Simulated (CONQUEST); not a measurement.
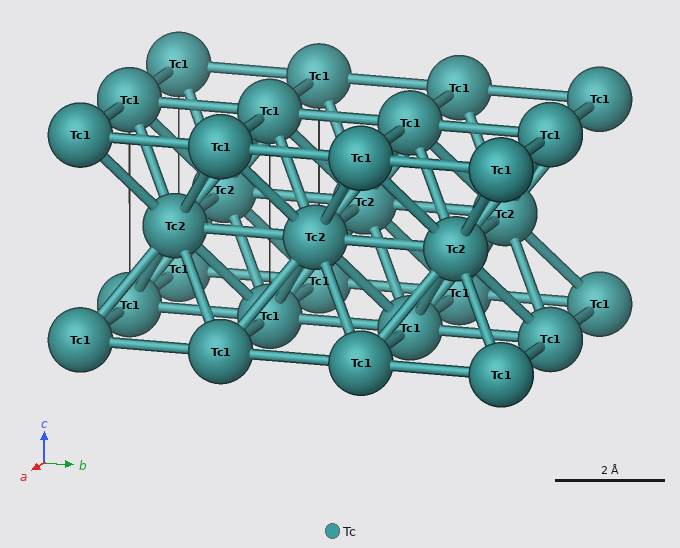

The structure as given in the input (ball-and-stick view of the cell of the calculation, repeated 2 × 3 × 1, seen slightly off an axis; atoms are numbered from 1 in the order of the input).

# Run report: Tc, density-of-states run

- system: Tc (Immm, 2 atoms in the cell)
- method: Kohn-Sham DFT of a periodic cell, PBE, PseudoDojo NC PBE, no spin polarisation (CONQUEST 1.3)

The structure derives from an entry of the Crystallography Open Database. It belongs to a series of runs on one base structure; here: edges of the box strained at random at fixed volume.

The input:
```
IO.Title Tc
IO.Coordinates coords.dat
IO.FractionalAtomicCoords T
IO.Iprint 2
IO.Iprint_init 1
General.NumberOfSpecies 1
General.PseudopotentialType hamann
General.DistanceUnits A
AtomMove.TypeOfRun static
AtomMove.FullStress T
Grid.GridCutoff 100
DM.SolutionMethod diagon
Diag.MPMesh T
Diag.GammaCentred T
Diag.MPMeshX 7
Diag.MPMeshY 7
Diag.MPMeshZ 5
Diag.kT 0.00367493
minE.SCTolerance 1e-6
Diag.SmearingType 1
Diag.MPOrder 1
SC.MaxIters 100
IO.AtomChargeOutput T
IO.writeDOS T
IO.write_proj_DOS T
IO.DumpChargeDensity T
IO.DumpTotPot T
%block ChemicalSpeciesLabel
1 98.910 Tc
%endblock
```

Run on 1 thread of AMD EPYC (Zen 3), 64 GiB of memory available, shared host.

Run as:
```bash
Conquest, then PostProcessCQ with the Process lines added to Conquest_input
```

What the program printed:
```
Simulation cell dimensions:     2.8082 A  x     2.7216 A  x     3.8807 A

      Atomic coordinates (A )
         Atom         X         Y         Z  Species
            1    0.0000    0.0000    0.0000        1
            2    2.6534    2.5715    3.6667        1

         Monkhorst-Pack mesh:   7 x   7 x   5 gamma-centred
        This calculation includes non-local pseudopotentials,
         with a maximum core radius of      7.64217697

    Job title: Tc
    Job to be run: static calculation

    Ground state search:
      Support functions represented with PAO basis
      1:1 PAO to SF mapping
      Non-spin-polarised electrons
      Solving for the K matrix using diagonalisation
      Using order  1 Methfessel-Paxton smearing

    Integration grid size:     24 x   24 x   36

    Integration grid spacing:  0.117 A  x 0.113 A  x 0.108 A

    Number of species:  1
    --------------------------------------------------------
    |   #  mass (au)  Charge (e)  SF Rad (A )  NSF  Label  |
    --------------------------------------------------------
    |   1     98.910      15.000        4.212   19  Tc     |
    --------------------------------------------------------
          SCF tolerance:                 0.00000100
          SCF iterations:               100

    The functional used will be GGA PBE96

           radial cut-off to be used is taken to be max PAO cut-off radius for this species:    7.642177

           greatest ang. mom. for making density from PAOs:  2
    Minimum blocs/proc is      324. Maximum blocs/proc is      324
    set_atom_dens: In set_atomic_density, electrons :      30.000000000000
 matrix_size & matrix_size_padH =           38          38

    Screened ion int: energy:    -130.595798236367 Ha

    new_SC_potl: Starting.  Tolerance:  0.10000E-05

    PulayMixSC: Starting Pulay mixing, A_up =  0.500 A_dn =  0.500
    PulayMixSC: Spin non-polarised calculation.
          Harris-Foulkes Energy            :      -169.674673092299599 Ha
          GroundState Energy (kT --> 0)    :      -169.674692528444950 Ha
          Free Energy (E-TS)               :      -169.674702246517626 Ha
          DFT Total Energy                 :      -169.656587368835574 Ha
          Total number of electrons        :        29.999999999999968
    PulayMixSC: Pulay iteration     1 residual:              0.24695E-02
          Harris-Foulkes Energy            :      -169.665518674939534 Ha
          GroundState Energy (kT --> 0)    :      -169.665568962501169 Ha
          Free Energy (E-TS)               :      -169.665594106281986 Ha
          DFT Total Energy                 :      -169.665467755136717 Ha
          Total number of electrons        :        30.000018870482254
    PulayMixSC: Pulay iteration     2 residual:              0.42837E-03
          Harris-Foulkes Energy            :      -169.665481710308313 Ha
          GroundState Energy (kT --> 0)    :      -169.665532508963139 Ha
          Free Energy (E-TS)               :      -169.665557908290566 Ha
          DFT Total Energy                 :      -169.665474535675912 Ha
          Total number of electrons        :        30.000030108893469
    PulayMixSC: Pulay iteration     3 residual:              0.18869E-03
          Harris-Foulkes Energy            :      -169.665475708412856 Ha
          GroundState Energy (kT --> 0)    :      -169.665525994754631 Ha
          Free Energy (E-TS)               :      -169.665551137925547 Ha
          DFT Total Energy                 :      -169.665475668827582 Ha
          Total number of electrons        :        30.000040089291769
    PulayMixSC: Pulay iteration     4 residual:              0.85719E-05
          Harris-Foulkes Energy            :      -169.665475283130945 Ha
          GroundState Energy (kT --> 0)    :      -169.665525415560268 Ha
          Free Energy (E-TS)               :      -169.665550481774915 Ha
          DFT Total Energy                 :      -169.665475284162937 Ha
          Total number of electrons        :        30.000039811970822
    PulayMixSC: Pulay iteration     5 residual:              0.24985E-05
          Harris-Foulkes Energy            :      -169.665475381220460 Ha
          GroundState Energy (kT --> 0)    :      -169.665525520561999 Ha
          Free Energy (E-TS)               :      -169.665550590232783 Ha
          DFT Total Energy                 :      -169.665475381191300 Ha
          Total number of electrons        :        30.000037470210820
    PulayMixSC: Pulay iteration     6 residual:              0.11374E-06
    PulayMixSC: Reached SCF tolerance of  0.11374E-06 after      6 iterations
      | Number of electrons      =        30.000037
      |* band energy as 2Tr[K.H] =       -37.303070419721422 Ha
      |  screened ion-ion energy =      -130.595798236367443 Ha
      |  Ha correction           =         0.738574373133023 Ha
      |  XC correction           =        -2.505180766041613 Ha
      | GS Energy with kT -> 0   =      -169.665525520561999 Ha
      | Free Energy as E-TS      =      -169.665550590232783 Ha
      |* Harris-Foulkes energy   =      -169.665475381220460 Ha
      |* DFT total energy        =      -169.665475381191300 Ha
      |  estimated accuracy      =        -0.000000000029161 Ha
    get_E_and_F: Change in energy during last step of electronic optimisation: -0.98090E-07

    BIBLIOGRAPHY: Please consider citing the following references in the conquest.bib file

    CONQUEST:         Bowler2002pt, Miyazaki2004, Nakata2020
    Basis:            Bowler2019
    DM:               Bowler:2006xr
    Pseudopotentials: Hamann2013, Bowler2019
    XC functional:    Perdew1996
```

File PostProcessCQ.log:
```
CONQUEST charge density conversion and STM image simulation

D. R. Bowler (UCL) and A. Nakata (NIMS)

  Creating projected density of states (pDOS); also generating DOS

  Calculating density of states (DOS)
    Reading k-points from eigenvalues file, not setting from input file
    Fermi level:     -0.29738 Ha   (=    -8.092 eV)
  Reading bands between   -0.100E+13Ha and    0.100E+13Ha
  Bands     1 to    38 were written out by CONQUEST
  DOS lower limit set by user:     -0.74740 Ha
  DOS upper limit set by user:      0.05260 Ha
  Sigma set by user:     0.002000 Ha
  Dividing DOS into   501 bins of width     0.001632 Ha
 iDOS_low is    7.9999999944001221
  DOS between      -0.755 Ha and Ef integrates to       14.000 electrons
  DOS between      -0.755 Ha and       0.061 Ha integrates to       23.869 electrons

  Calculating projected density of states (DOS)
    Resolving in l
    Producing pDOS for all atoms in cell
  Opening block file: hilbert_make_blk.dat
  Original run on        1 processors
  Results of integrating pDOS between      -0.755 and       0.061 Ha (electrons per atom).
       Atom       Total        l=0        l=1        l=2
          1       7.000      0.280      0.679      6.041
          2       7.000      0.280      0.679      6.041
  Integrated pDOS:      14.000 electrons
```

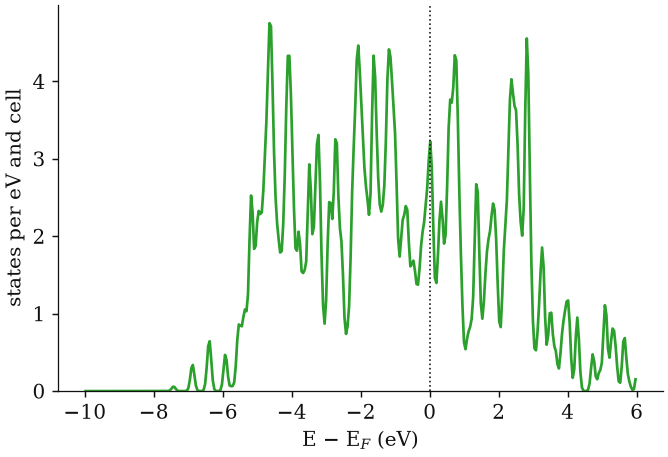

Density of states from the levels on the mesh of the run, whose fine structure reflects that mesh, with energies from the Fermi level of the run. At the top of the window the curve may fall because the computed bands end.

Summary:

| quantity | value |
| --- | --- |
| outcome | converged |
| space group (tolerance 0.01 Å) | Immm (71) |
| electrons treated | 30 |
| free energy | −4616.8348 eV |
| Fermi energy of the self-consistent step | −8.092 eV |
| gap on the k-point mesh | none (metallic) |
| wall time | 73 s |
| peak memory | 0.3 GiB |

Notes:

Points of doubt noted for this run: output prints bohr positions as angstrom.
